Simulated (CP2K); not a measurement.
# Single-point calculation, with input and output: GaN

- system: GaN (F-43m, 2 atoms in the cell)
- method: with the settings of its input (CP2K 2026.2)

The structure derives from a Materials Project entry. The geometry comes from this level: r2SCAN. It belongs to a series of runs on one base structure; here: ELECTRONIC_TEMPERATURE = 3000.

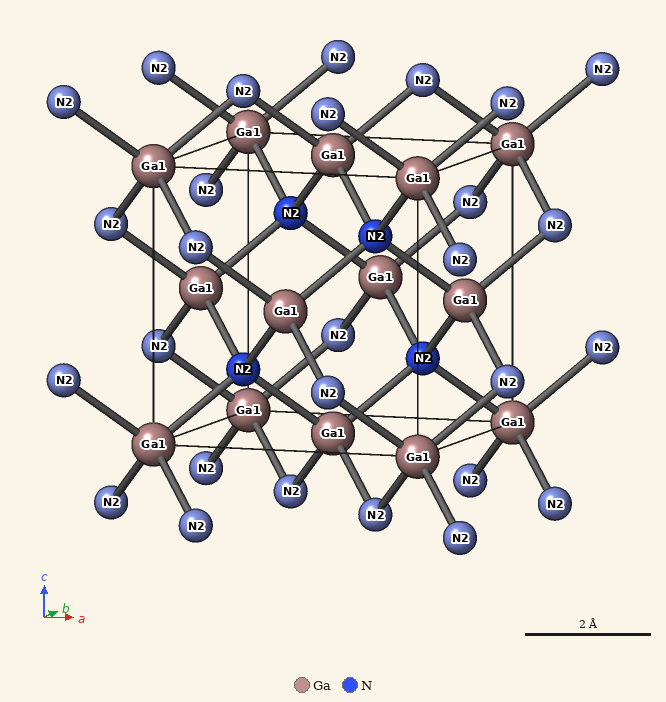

*The structure (ball-and-stick view of the cell 4 times as large as that of the calculation, set on its symmetry axes, seen slightly off an axis; neighbours outside the cell are drawn fainter; atoms are numbered from 1 in the order of the input).*

The input
```
&GLOBAL
 PROJECT run
 RUN_TYPE ENERGY_FORCE
 PRINT_LEVEL LOW
&END GLOBAL
&FORCE_EVAL
 METHOD QS
 STRESS_TENSOR ANALYTICAL
 &DFT
  BASIS_SET_FILE_NAME BASIS_MOLOPT
  POTENTIAL_FILE_NAME GTH_POTENTIALS
  &QS
   EXTRAPOLATION USE_GUESS
  &END QS
  &MGRID
   CUTOFF 500
   REL_CUTOFF 50
  &END MGRID
  &XC
   &XC_FUNCTIONAL PBE
   &END XC_FUNCTIONAL
  &END XC
  &KPOINTS
   SCHEME MONKHORST-PACK 5 5 5
   SYMMETRY F
   FULL_GRID F
  &END KPOINTS
  &SCF
   ADDED_MOS 8
   EPS_SCF 1e-6
   MAX_SCF 80
   &DIAGONALIZATION
   &END DIAGONALIZATION
   &MIXING
    METHOD BROYDEN_MIXING
    ALPHA 0.3
   &END MIXING
   &SMEAR
    METHOD FERMI_DIRAC
    ELECTRONIC_TEMPERATURE [K] 3000
   &END SMEAR
   &PRINT
    &ITERATION_INFO
    &END ITERATION_INFO
   &END PRINT
  &END SCF
  &PRINT
   &BAND_STRUCTURE
    FILE_NAME bands.bs
    ADDED_MOS 6
    &KPOINT_SET
     UNITS B_VECTOR
     SPECIAL_POINT 0.00000000 0.00000000 0.00000000
     NPOINTS 0
    &END KPOINT_SET
    &KPOINT_SET
     UNITS B_VECTOR
     SPECIAL_POINT -0.50000000 -0.50000000 0.00000000
     NPOINTS 0
    &END KPOINT_SET
    &KPOINT_SET
     UNITS B_VECTOR
     SPECIAL_POINT -0.37500000 -0.37500000 0.25000000
     NPOINTS 0
    &END KPOINT_SET
    &KPOINT_SET
     UNITS B_VECTOR
     SPECIAL_POINT -0.37500000 0.00000000 0.37500000
     NPOINTS 0
    &END KPOINT_SET
    &KPOINT_SET
     UNITS B_VECTOR
     SPECIAL_POINT 0.00000000 0.00000000 0.50000000
     NPOINTS 0
    &END KPOINT_SET
    &KPOINT_SET
     UNITS B_VECTOR
     SPECIAL_POINT -0.50000000 -0.25000000 0.25000000
     NPOINTS 0
    &END KPOINT_SET
   &END BAND_STRUCTURE
  &END PRINT
 &END DFT
 &SUBSYS
  &CELL
   A 3.18049931 0.00000000 0.00000000
   B 1.59024966 2.75439320 0.00000000
   C 1.59024966 0.91813107 2.59686682
  &END CELL
  &COORD
   SCALED
   Ga 0.00000000 -0.00000000 -0.00000000
   N 0.75000000 0.75000000 0.75000000
  &END COORD
  &KIND Ga
   BASIS_SET SZV-MOLOPT-SR-GTH
   POTENTIAL GTH-PBE
  &END KIND
  &KIND N
   BASIS_SET SZV-MOLOPT-SR-GTH
   POTENTIAL GTH-PBE
  &END KIND
 &END SUBSYS
 &PRINT
  &STRESS_TENSOR
  &END STRESS_TENSOR
  &FORCES
  &END FORCES
 &END PRINT
&END FORCE_EVAL
```

Run as:
```bash
cp2k.psmp -i run.inp
```

Output
```
odqykn

 CP2K| version string:                                       CP2K version 2026.2
 CP2K|            -lib tblite libvori libbqb
 CP2K| Input file name                                                   run.inp

 GLOBAL| Force Environment number                                              1
 GLOBAL| Cholesky decomposition library                                ScaLAPACK
 GLOBAL| Direct generalized diagonalization requested                          F
 GLOBAL| Matrix multiplication library                                 ScaLAPACK

 GENERATE|  Preliminary Number of Bonds generated:                             0
 GENERATE|  Achieved consistency in connectivity generation.

 *******************************************************************************
 *******************************************************************************
 **                                                                           **
 **     #####                         ##              ##                      **
 **    ##   ##            ##          ##              ##                      **
 **   ##     ##                       ##            ######                    **
 **   ##     ##  ##   ##  ##   #####  ##  ##   ####   ##    #####    #####    **
 **   ##     ##  ##   ##  ##  ##      ## ##   ##      ##   ##   ##  ##   ##   **
 **   ##  ## ##  ##   ##  ##  ##      ####     ###    ##   ######   ######    **
 **    ##  ###   ##   ##  ##  ##      ## ##      ##   ##   ##       ##        **
 **     #######   #####   ##   #####  ##  ##  ####    ##    #####   ##        **
 **           ##                                                    ##        **
 **                                                                           **
 **                                                ... make the atoms dance   **
 **                                                                           **
 **                      J. Chem. Phys. 152, 194103 (2020)                    **
 **                                                                           **
 *******************************************************************************

 *** available. The full set of unoccupied MOs will be used. Use           ***
 *** 'ADDED_MOS -1' to always use all available MOs and to get rid of this ***
 *** warning.                                                              ***

 TOTAL NUMBERS AND MAXIMUM NUMBERS

  Total number of            - Atomic kinds:                                   2
                             - Atoms:                                          2
                             - Shell sets:                                     2
                             - Shells:                                         5
                             - Primitive Cartesian functions:                 11
                             - Cartesian basis functions:                     14
                             - Spherical basis functions:                     13

  Maximum angular momentum of- Orbital basis functions:                        2
                             - Local part of the GTH pseudopotential:          2
                             - Non-local part of the GTH pseudopotential:      4

 SCF PARAMETERS         Density guess:                                    ATOMIC
                        --------------------------------------------------------
                        max_scf:                                              80
                        max_scf_history:                                       0
                        max_diis:                                              4
                        --------------------------------------------------------
                        eps_scf:                                        1.00E-06
                        eps_scf_history:                                0.00E+00
                        eps_diis:                                       1.00E-01
                        eps_eigval:                                     1.00E-05
                        --------------------------------------------------------
                        level_shift [a.u.]:                             0.000000
                        added MOs                                         4    0
                        --------------------------------------------------------
                        Mixing method:                            BROYDEN_MIXING
                                                charge density mixing in g-space
                        --------------------------------------------------------
                        Smear method:                                FERMI_DIRAC
                        Electronic temperature [K]:                       3000.0
                        Electronic temperature [a.u.]:                  9.50E-03
                        Accuracy threshold:                             1.00E-10
                        --------------------------------------------------------
                        No outer SCF

 Extrapolation method: initial_guess

 Number of electrons:                                                         18
 Number of occupied orbitals:                                                  9
 Number of molecular orbitals:                                                13

 Number of orbital functions:                                                 13
 Number of independent orbital functions:                                     13

 SCF WAVEFUNCTION OPTIMIZATION

  ------------------------------------------------------------------------------
     1 NoMix/Diag. 0.30E+00    0.3     1.38922493       -84.5198508366 -8.45E+01
     2 Broy./Diag. 0.30E+00    0.4     0.17073208       -83.9074869850  6.12E-01
     3 Broy./Diag. 0.30E+00    0.4     0.07361859       -84.4395525490 -5.32E-01
     4 Broy./Diag. 0.30E+00    0.4     0.00309208       -84.5232210272 -8.37E-02
     5 Broy./Diag. 0.30E+00    0.4     0.00299726       -84.5085572619  1.47E-02
     6 Broy./Diag. 0.30E+00    0.4     0.00003373       -84.5158541232 -7.30E-03
     7 Broy./Diag. 0.30E+00    0.4     0.00003404       -84.5157095431  1.45E-04
     8 Broy./Diag. 0.30E+00    0.4     0.00000206       -84.5158350255 -1.25E-04
     9 Broy./Diag. 0.30E+00    0.4     0.00000069       -84.5158560568 -2.10E-05

  *** SCF run converged in     9 steps ***

  Electronic density on regular grids:        -17.9999999092        0.0000000908
  Core density on regular grids:               17.9999999988       -0.0000000012
  Total charge density on r-space grids:        0.0000000896
  Total charge density g-space grids:           0.0000000896

  Overlap energy of the core charge distribution:               0.00000000567985
  Self energy of the core charge distribution:               -122.14453681889931
  Core Hamiltonian energy:                                     37.11393871490662
  Hartree energy:                                              13.38888750548282
  Exchange-correlation energy:                                -12.87405595732850
  Electronic entropic energy:                                  -0.00008950697552
  Fermi energy:                                                 0.30642128293805

  Total energy:                                               -84.51585605683650
  Total energy (extrapolated to T->0):                        -84.51581130334874

 KPOINTS| Band Structure Calculation
 KPOINTS| Number of k-point sets                                               6
 KPOINTS| Number of added MOs/bands                                            6
 KPOINTS| Number of k-points in set    1                                       1
 KPOINTS| In units of b-vector [2pi/Bohr]
 KPOINTS| Special point     1 not specifi     0.000000     0.000000     0.000000
 KPOINTS| Time for k-point line                                            0.002
 KPOINTS| Number of k-points in set    2                                       1
 KPOINTS| In units of b-vector [2pi/Bohr]
 KPOINTS| Special point     1 not specifi    -0.500000    -0.500000     0.000000
 KPOINTS| Time for k-point line                                            0.002
 KPOINTS| Number of k-points in set    3                                       1
 KPOINTS| In units of b-vector [2pi/Bohr]
 KPOINTS| Special point     1 not specifi    -0.375000    -0.375000     0.250000
 KPOINTS| Time for k-point line                                            0.002
 KPOINTS| Number of k-points in set    4                                       1
 KPOINTS| In units of b-vector [2pi/Bohr]
 KPOINTS| Special point     1 not specifi    -0.375000     0.000000     0.375000
 KPOINTS| Time for k-point line                                            0.002
 KPOINTS| Number of k-points in set    5                                       1
 KPOINTS| In units of b-vector [2pi/Bohr]
 KPOINTS| Special point     1 not specifi     0.000000     0.000000     0.500000
 KPOINTS| Time for k-point line                                            0.002
 KPOINTS| Number of k-points in set    6                                       1
 KPOINTS| In units of b-vector [2pi/Bohr]
 KPOINTS| Special point     1 not specifi    -0.500000    -0.250000     0.250000
 KPOINTS| Time for k-point line                                            0.002

 ENERGY| Total FORCE_EVAL ( QS ) energy [hartree]            -84.515855011585515

 FORCES| Atomic forces [hartree/bohr]
 FORCES|   Atom     x               y               z               |f|
 FORCES|      1  2.10111301E-05  1.20997636E-05  8.52683371E-06   2.57017268E-05
 FORCES|      2 -4.23699448E-05 -2.44312807E-05 -1.72465439E-05   5.18608039E-05
 FORCES| Sum    -2.13588147E-05 -1.23315171E-05 -8.71971016E-06
 FORCES| Total atomic force                                       2.61591022E-05

 STRESS| Analytical stress tensor [bar]
 STRESS|                        x                   y                   z
 STRESS|      x        1.34892893346E+05   8.65239738361E+02   6.11816911357E+02
 STRESS|      y        8.65239738361E+02   1.33890929816E+05   3.47954407527E+02
 STRESS|      z        6.11816911357E+02   3.47954407527E+02   1.33644310096E+05
 STRESS| 1/3 Trace                                             1.34142711086E+05
 STRESS| Determinant                                           2.41357505361E+15

 STRESS| Eigenvectors and eigenvalues of the analytical stress tensor [bar]
 STRESS|                        1                   2                   3
 STRESS| Eigenvalues   1.33389713267E+05   1.33398467782E+05   1.35639952210E+05
 STRESS|      x          -0.575998681478      0.014740056608      0.817317716477
 STRESS|      y           0.652408862298     -0.594135294029      0.470495407824
 STRESS|      z           0.492532430740      0.804230056091      0.332604602418
```

Summary

```csv
quantity,value
outcome,converged
space group (tolerance 0.01 Å),F-43m (216)
electrons treated,18
free energy,−2299.7936 eV
band gap,1.94 eV
pressure,13.41 GPa
largest force (length of the vector),0.003 eV/Å
hardware,"2 threads of Arm Neoverse V2, 24 GiB of memory available, shared host"
wall time,4.7 s (CPU time 8.5 s)
peak memory,0.2 GiB
```

Remarks

Settings noted for this run: ELECTRONIC_TEMPERATURE = 3000. The cell is under a pressure of 13.4 GPa at this level, so it is not at its volume of zero pressure.
